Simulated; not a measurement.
## FeSi2: band-structure calculation (part 1 of 2)

FeSi2 (6 atoms in the cell), computed with DFT with PBE, PAW plane waves.

The structure derives from an entry of the Crystallography Open Database. Figures and captions count atoms from 1; the log counts them from 0 in places.

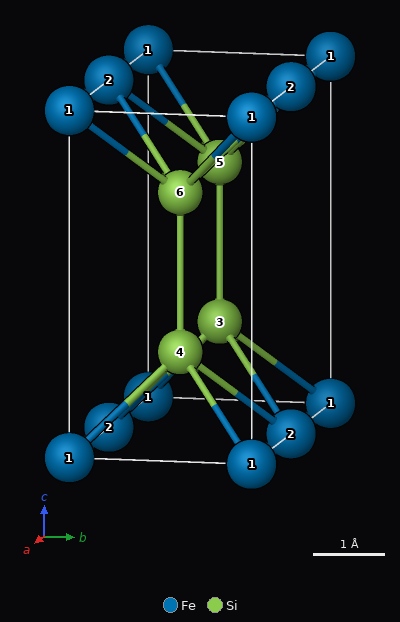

The input geometry (ball-and-stick view of the cell of the calculation, seen slightly off an axis; atoms are numbered from 1 in the order of the input). Near neighbours in the crystal (not all of them lie inside the picture): Fe has 8 Si at 2.32 Å; Si has 4 Fe at 2.32 Å and 1 Si at 2.31 Å.

## Input
```yaml
crystal:
  lattice:
    - [5.32708582, 0.0, 0.0]
    - [0.0, 2.66354291, 0.0]
    - [0.0, 0.0, 5.03003642]
  atoms:
    - { symbol: Fe, position: [0.0, 0.0, 0.0], spin: 4, spin_axis: [0.55907, 0.55965, -0.61175] }
    - { symbol: Fe, position: [0.5, 0.0, 0.0], spin: 4, spin_axis: [0.62157, 0.78103, -0.06034] }
    - { symbol: Si, position: [0.25, 0.5, 0.27] }
    - { symbol: Si, position: [0.75, 0.5, 0.27] }
    - { symbol: Si, position: [0.25, 0.5, 0.73] }
    - { symbol: Si, position: [0.75, 0.5, 0.73] }
  symmetry: { tolerance: 0.0003 }
kpoints:
  mp_grid: { grid: [4, 8, 4], shift: [0, 0, 0] }
  band_path:
    path:
      - [0.0, 0.0, 0.0]
      - [0.0, 0.5, 0.0]
      - [1.0, 0.5, 0.0]
      - [0.0, 0.0, 0.0]
      - [0.0, 0.0, 0.5]
      - [0.0, 0.5, 0.5]
      - [1.0, 0.5, 0.5]
      - [0.0, 0.0, 0.5]
      - [0.0, 0.5, 0.0]
      - [0.0, 0.5, 0.5]
      - [1.0, 0.5, 0.0]
    npoints: 7
magnetization:
  noncollinear: true
  spin_orbit: false
scf:
  occupations: { method: fermi_dirac }
  lower_state_search: "off"
  max_iter: 200
hamiltonian:
  pseudopotentials: { kind: paw }
  xc: pbe
basis:
  ecutwfc: 420
  fft_grid_basis: typed
output:
  forces: true
  stress: true
  eigenvalues: true
  bader: true
  populations: true
  elf: true
  write_potential: true
  volumetric_format: npy
  dos:
    e_range: [-12, 8]
    de: 0.05
    projected: { site_lists: { Fe: [Fe], Si: [Si] } }
    method: { smearing: { sigma: 0.1, scheme: gaussian } }
checkpoint:
  read: saved_state
```

Launch command:
```bash
dft run input.yaml --threads 2 --pin off --max-ram 5120MiB --backend cpu --events-out ev --progress --plain --runs-dir out
```

## Log
```
Warning: checkpoint.read: basis.xc_grid differs: saved 1, current 2 (points along each axis for each point of the dense box; where the key is left out runs that use forces, runs that use the stress, dielectric runs by a finite field, finite-displacement phonons, runs of phonons.displacement_patterns under a GGA or a meta-GGA, phonons by method: dfpt, dielectric runs by the response, runs on support functions, runs on PAW files under a meta-GGA or a hybrid on one, runs at kind: all_electron or under a hybrid on a GGA, runs under a text's formulas of a gradient, and runs on PAW files that evaluate rPW86 or Becke's exchange or LYP's correlation can take a finer level, which can go by the root key accuracy; a number is taken as typed: the saved number, typed, holds this deck to the state's level, where the deck is accepted there); the SCF iterates at this deck's level from the saved density; a trajectory continued from that state goes on on another energy surface; basis.xc_grid: 1, typed and accepted, keeps it on the saved one
Engine: dft, aarch64-unknown-linux-gnu
Pseudopotentials: kind: paw
Pseudopotential: Fe, paw, valence charge 16, recommended cutoff 420 eV (normal), Fe.paw
Pseudopotential: Si, paw, valence charge 4, recommended cutoff 420 eV (normal), Si.paw
Functional definition: PBE
  parameter kappa = 0.804
  parameter beta = 0.06672455060314922
  exchange = pbe_x(kappa = kappa, mu = beta*pi^2/3)
  correlation = pbe_c(beta = beta)
Crystal: 6 atoms, lattice volume = 71.371 Å³
Basis set: ecut = 420 eV, 1385 PW (Γ), exchange–correlation on 72×36×72 points (8 copies of the dense FFT grid, shifted against one another)
Bands: 60, of which v1, the nominal top of the filled ones, is band 48 counted from 1 (47 counted from 0)
Symmetry: 16 space group operations + 16 with time reversal
Moments: of one size on atoms that these operations exchange, one fixing the others by the rotation that the starting moments gave each, and all in one plane where the starting moments lie in one or along one axis (crystal.symmetry.detect: false holds none)
k-points: 45 of 128
Non-local potential: Fe, projectors of the file, l = 0: 3, l = 1: 2, l = 2: 3, l = 3: 1
Non-local potential: Si, projectors of the file, l = 0: 2, l = 1: 2, l = 2: 2
PAW form: soft (Blöchl's): semilocal exchange-correlation on the pseudo side does not see the compensation charge
PAW one-centre angular grid: Fe, 590 points (default); XC on 64 Gauss nodes
PAW one-centre angular grid: Si, 110 points (default); XC on 64 Gauss nodes
Initial density: read from a saved state, or passed on in memory by an earlier SCF of this step, an earlier step, the calling program or the single point that the run made first
Starting moments: Σ|m| = 8 μB on 2 of 6 sites; this step starts from the density that it was given
Initial wavefunctions: pseudopotential atomic-orbital guess
Functional: x = pbe(κ = 0.804, μ = 0.2195149727645171), c = pbe(β = 0.06672455060314922)
iter 1 solved again at ethr=9.91e-6 eV; its pass at ethr=3.10e-3 eV (dr2=4.75e-3 eV) is discarded
SCF iter   1: F=—  HF=-11506.178075 eV  |F-HF|=—  |Δ(HF+E_count)|=         —  Δρ=9.99e-3  dr2=4.47e-3  dr2_m=2.84e-2  ethr=9.91e-6  |M|=3.14e-4 ∫|m|=1.90e-2 μB  |m|>n=0.0e0 m-floor=0.0e0 τ_xc=2.2e-2 mc-row=0.0e0  β_m=0.30  ⟨swp⟩=2.2  Hψ=15049  notcnv=0
preconditioner: auto → Kerker (q_TF=auto, 2.554 Å⁻¹)  [metal: Δε(μ)=0.020 eV  Ē_g=7.106 eV  σ=0.100 eV  W_gap=0.05  n_scr=14 (ndim 8)  ℏωp=24.9 eV  f_vac=0.000  D(μ)=2.33/eV (n_scr^D=12)]
spin=Noncollinear: Kerker preconditioning applied to the charge; magnetization (m_x, m_y, m_z) channels mix plain (no charge-response kernel on spin).
SCF iter   2: F=—  HF=-11506.274354 eV  |F-HF|=—  |Δ(HF+E_count)|=   9.63e-2  Δρ=7.04e-3  dr2=2.22e-3  dr2_m=1.40e-2  ethr=9.30e-6  |M|=1.33e-4 ∫|m|=1.39e-2 μB  |m|>n=0.0e0 m-floor=0.0e0 τ_xc=1.1e-2 mc-row=0.0e0  β_m=0.30  ⟨swp⟩=2.0  Hψ=4405  notcnv=0
SCF iter   3: F=—  HF=-11506.336041 eV  |F-HF|=—  |Δ(HF+E_count)|=   6.17e-2  Δρ=4.42e-3  dr2=3.04e-4  dr2_m=6.91e-3  ethr=4.63e-6  |M|=1.94e-4 ∫|m|=1.01e-2 μB  |m|>n=0.0e0 m-floor=0.0e0 τ_xc=5.5e-3 mc-row=0.0e0  β_m=0.30  ⟨swp⟩=2.1  Hψ=4405  notcnv=0
SCF iter   4: F=—  HF=-11506.357031 eV  |F-HF|=—  |Δ(HF+E_count)|=   2.10e-2  Δρ=3.11e-3  dr2=5.40e-5  dr2_m=3.42e-3  ethr=6.32e-7  |M|=4.13e-5 ∫|m|=7.54e-3 μB  |m|>n=0.0e0 m-floor=0.0e0 τ_xc=2.7e-3 mc-row=0.0e0  β_m=0.30  ⟨swp⟩=2.0  Hψ=4224  notcnv=0
SCF iter   5: F=—  HF=-11506.367763 eV  |F-HF|=—  |Δ(HF+E_count)|=   1.07e-2  Δρ=2.19e-3  dr2=9.37e-5  dr2_m=1.69e-3  ethr=1.12e-7  |M|=6.54e-5 ∫|m|=5.70e-3 μB  |m|>n=0.0e0 m-floor=0.0e0 τ_xc=1.4e-3 mc-row=0.0e0  β_m=0.30  ⟨swp⟩=2.1  Hψ=5033  notcnv=0  defer=1
SCF iter   6: F=—  HF=-11506.373104 eV  |F-HF|=—  |Δ(HF+E_count)|=   5.34e-3  Δρ=1.54e-3  dr2=3.00e-5  dr2_m=8.34e-4  ethr=1.12e-7  |M|=1.61e-4 ∫|m|=4.36e-3 μB  |m|>n=0.0e0 m-floor=0.0e0 τ_xc=6.9e-4 mc-row=0.0e0  β_m=0.30  ⟨swp⟩=2.0  Hψ=4224  notcnv=0
Mixer restart at iter 6: flushing history
spin-set hold released at iteration 6 (site moments contracting): the magnetisation degrees of freedom join the quasi-Newton model from the next iteration; the mixer history was flushed
SCF iter   7: F=—  HF=-11506.375791 eV  |F-HF|=—  |Δ(HF+E_count)|=   2.69e-3  Δρ=1.08e-3  dr2=9.88e-6  dr2_m=4.13e-4  ethr=6.25e-8  |M|=2.41e-4 ∫|m|=3.39e-3 μB  |m|>n=0.0e0 m-floor=0.0e0 τ_xc=3.5e-4 mc-row=0.0e0  β_m=0.64  ⟨swp⟩=2.0  Hψ=4224  notcnv=0
SCF iter   8: F=—  HF=-11506.378555 eV  |F-HF|=—  |Δ(HF+E_count)|=   2.76e-3  Δρ=8.73e-4  dr2=5.05e-4  dr2_m=3.28e-6  ethr=2.06e-8  |M|=5.36e-4 ∫|m|=1.32e-3 μB  |m|>n=0.0e0 m-floor=0.0e0 τ_xc=4.2e-6 mc-row=0.0e0  β_m=0.44  ⟨swp⟩=3.1  Hψ=5766  notcnv=0
SCF iter   9: F=—  HF=-11506.378517 eV  |F-HF|=—  |Δ(HF+E_count)|=   3.74e-5  Δρ=3.80e-5  dr2=1.73e-6  dr2_m=5.94e-7  ethr=2.06e-8  |M|=6.52e-4 ∫|m|=1.31e-3 μB  |m|>n=0.0e0 m-floor=0.0e0 τ_xc=9.6e-7 mc-row=0.0e0  β_m=0.65  ⟨swp⟩=3.0  Hψ=5380  notcnv=0
SCF iter  10: F=—  HF=-11506.378914 eV  |F-HF|=—  |Δ(HF+E_count)|=   3.97e-4  Δρ=3.16e-5  dr2=1.52e-6  dr2_m=9.24e-8  ethr=3.60e-9  |M|=5.41e-4 ∫|m|=9.78e-4 μB  |m|>n=0.0e0 m-floor=0.0e0 τ_xc=2.5e-7 mc-row=0.0e0  β_m=0.83  ⟨swp⟩=2.0  Hψ=4666  notcnv=0
SCF iter  11: F=—  HF=-11506.378914 eV  |F-HF|=—  |Δ(HF+E_count)|=   2.42e-7  Δρ=1.08e-5  dr2=1.57e-7  dr2_m=1.71e-8  ethr=3.16e-9  |M|=4.25e-4 ∫|m|=6.92e-4 μB  |m|>n=0.0e0 m-floor=0.0e0 τ_xc=9.8e-9 mc-row=0.0e0  β_m=0.91  ⟨swp⟩=2.0  Hψ=3847  notcnv=0
iter 12 did not close the SCF: its close was put off for a magnetic moment that had not settled (scf_convergence_deferred on its scf_iter line)
SCF iter  12: F=-11506.378914 eV  HF=-11506.378914 eV  |F-HF|=1.22e-8  |Δ(HF+E_count)|=   1.82e-9  Δρ=5.52e-6  dr2=1.63e-8  dr2_m=8.20e-9  ethr=2.08e-10  |M|=3.37e-4 ∫|m|=5.20e-4 μB  |m|>n=0.0e0 m-floor=0.0e0 τ_xc=6.8e-10 mc-row=0.0e0  β_m=0.96  ⟨swp⟩=9.9  Hψ=16820  notcnv=0
iter 13 did not close the SCF: its close was put off for a magnetic moment that had not settled (scf_convergence_deferred on its scf_iter line)
SCF iter  13: F=-11506.378914 eV  HF=-11506.378914 eV  |F-HF|=2.96e-10  |Δ(HF+E_count)|=   4.00e-9  Δρ=3.22e-6  dr2=1.04e-9  dr2_m=3.94e-9  ethr=3.40e-11  |M|=2.57e-4 ∫|m|=3.85e-4 μB  |m|>n=0.0e0 m-floor=0.0e0 τ_xc=3.1e-10 mc-row=0.0e0  β_m=0.98  ⟨swp⟩=5.5  Hψ=15767  notcnv=0
iter 14 did not close the SCF: its close was put off for a magnetic moment that had not settled (scf_convergence_deferred on its scf_iter line)
SCF iter  14: F=-11506.378914 eV  HF=-11506.378914 eV  |F-HF|=1.81e-9  |Δ(HF+E_count)|=   3.18e-9  Δρ=2.28e-6  dr2=2.25e-9  dr2_m=1.87e-9  ethr=2.16e-12  |M|=1.82e-4 ∫|m|=2.67e-4 μB  |m|>n=0.0e0 m-floor=0.0e0 τ_xc=1.2e-10 mc-row=0.0e0  β_m=0.99  ⟨swp⟩=5.0  Hψ=14748  notcnv=0
iter 15 did not close the SCF: its close was put off for a magnetic moment that had not settled (scf_convergence_deferred on its scf_iter line)
SCF iter  15: F=-11506.378914 eV  HF=-11506.378914 eV  |F-HF|=5.55e-9  |Δ(HF+E_count)|=   2.62e-9  Δρ=2.99e-6  dr2=6.06e-9  dr2_m=1.39e-10  ethr=2.16e-12  |M|=5.28e-5 ∫|m|=7.77e-5 μB  |m|>n=0.0e0 m-floor=0.0e0 τ_xc=1.1e-11 mc-row=0.0e0  β_m=0.99  ⟨swp⟩=5.0  Hψ=15537  notcnv=0
iter 16 did not close the SCF: its close was put off for a magnetic moment that had not settled (scf_convergence_deferred on its scf_iter line)
SCF iter  16: F=-11506.378914 eV  HF=-11506.378914 eV  |F-HF|=1.35e-9  |Δ(HF+E_count)|=  2.29e-10  Δρ=1.41e-6  dr2=1.28e-9  dr2_m=7.38e-11  ethr=2.16e-12  |M|=3.15e-5 ∫|m|=4.87e-5 μB  |m|>n=0.0e0 m-floor=0.0e0 τ_xc=6.6e-12 mc-row=0.0e0  β_m=1.00  ⟨swp⟩=5.0  Hψ=13724  notcnv=0
SCF iter  17: F=-11506.378914 eV  HF=-11506.378914 eV  |F-HF|=5.82e-11  |Δ(HF+E_count)|=  5.09e-11  Δρ=3.34e-7  dr2=6.42e-11  dr2_m=2.33e-11  ethr=2.16e-12  |M|=1.53e-5 ∫|m|=2.77e-5 μB  |m|>n=0.0e0 m-floor=0.0e0 τ_xc=2.9e-12 mc-row=0.0e0  ⟨swp⟩=4.9  Hψ=13873  notcnv=0
WARN: the starting moments were not kept: the SCF closed with an absolute magnetisation of 2.7e-5 μB, where they sum to 8 μB in size (2 sites). That is at most 0.1 of that sum. Measured as dr2_m measures the in/out step, that magnetisation stands 4.7e-10 eV from none, at or under the dr2_threshold of 1.0e-7 eV: it is no larger than a step whose dr2_m would equal this threshold. The system may hold no moment; this SCF shows only that its start led to no more than that. This SCF took its magnetisation from a saved state (the deck's checkpoint.read, a session's seed or a resume), or from the single point or search that the run made first, and not from the starting moments. Where the run's atoms have moved since that state, how it is taken is a key of its own (checkpoint.density_extrapolation: follow_atoms, where typed, takes the whole of its magnetisation to them with its atoms, but for some exceptions; the density_extrapolation keyword of a session's seed is the same key). To be rid of a resumed run's state, run its deck in a fresh run directory. To be rid of the state of a single point that the run made first, give starting moments in the input or, where a deck that gives them still makes one, type scf.lower_state_search: off. To try another start, run it without that state.
SCF 1 converged in 17 iterations: F = -11506.378914 eV  dr2 = 6.42e-11
  greatest PAW one-centre occupation: 1.000 electrons in one spin orbital (limit 2), on the Fe atom at site 1 (counted from 0), in its partial waves of l = 1
```

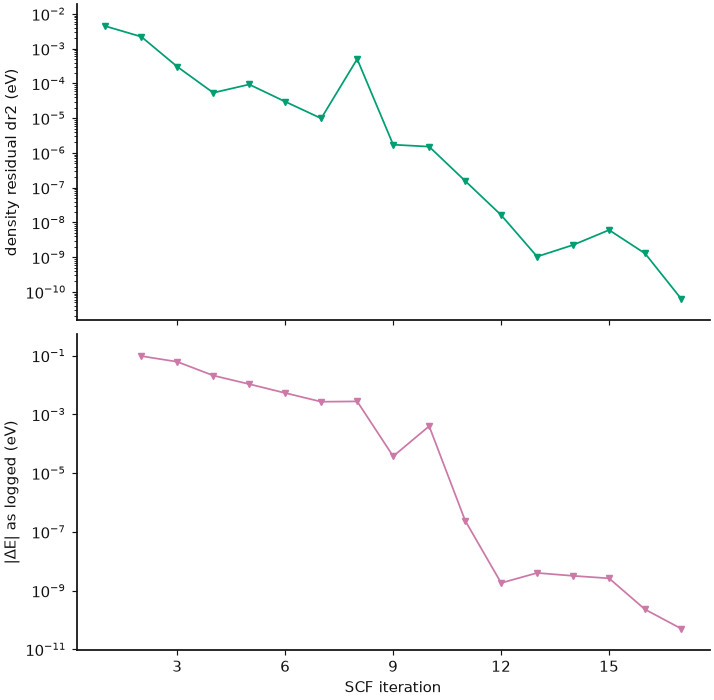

Convergence of the self-consistent field: density residual dr2 and size of the energy change against the SCF iteration. The residual falls unevenly and jumps up by a factor of two or more 3 times on the way down.

Cost: the run behind this (6 atoms in its input) took 1.9 min of wall time on 2 threads of Arm Neoverse V1, with a peak memory of 0.68 GiB. The host was shared with other jobs. The program was a development build.
